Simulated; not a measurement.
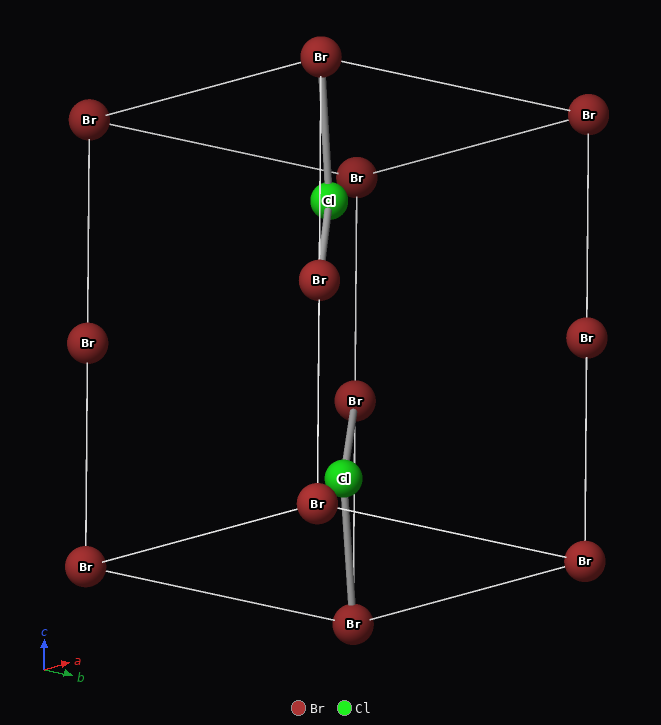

Ball-and-stick representation of a periodic structure, projected from a general direction. Atoms at the boundary of the unit cell (the box) are drawn once for each face, edge or corner they touch.

BrCl, a = 4.91 Å, b = 5.07 Å, c = 8.16 Å, α = 91.74°, β = 89.45°, γ = 62.55°.

Computed with DFT PBE, scalar-relativistic, plane waves, PAW. Settings: an energy cutoff of 420 eV, Brillouin-zone sampling on a 6×6×4 mesh, Gaussian smearing of 0.02 eV, no spin polarisation.

Is the electronic structure metallic or gapped?

Answer. A semiconductor at this level, with a gap of 1.42 eV on the k-mesh (the true edges may lie between mesh points, so the gap can be somewhat smaller).

Which way would the volume go on relaxing?

Answer. The computed pressure is -2.1 GPa (stretched: it would shrink). The stress isn't hydrostatic: its largest component is 4.1 GPa in size.

The model was built from a structure listed in the Materials Project. The cell was then strained or its atoms displaced on purpose. A calculation with the program used it as input.

At this level of theory the cell isn't at rest (forces up to 0.9 eV/Å), so its distances can differ from those at equilibrium, the more so the softer the solid.

Timing: the PBE single point behind this (4 atoms in its input) took 30 s (wall time) on one thread (processor not recorded). The program was a development build.
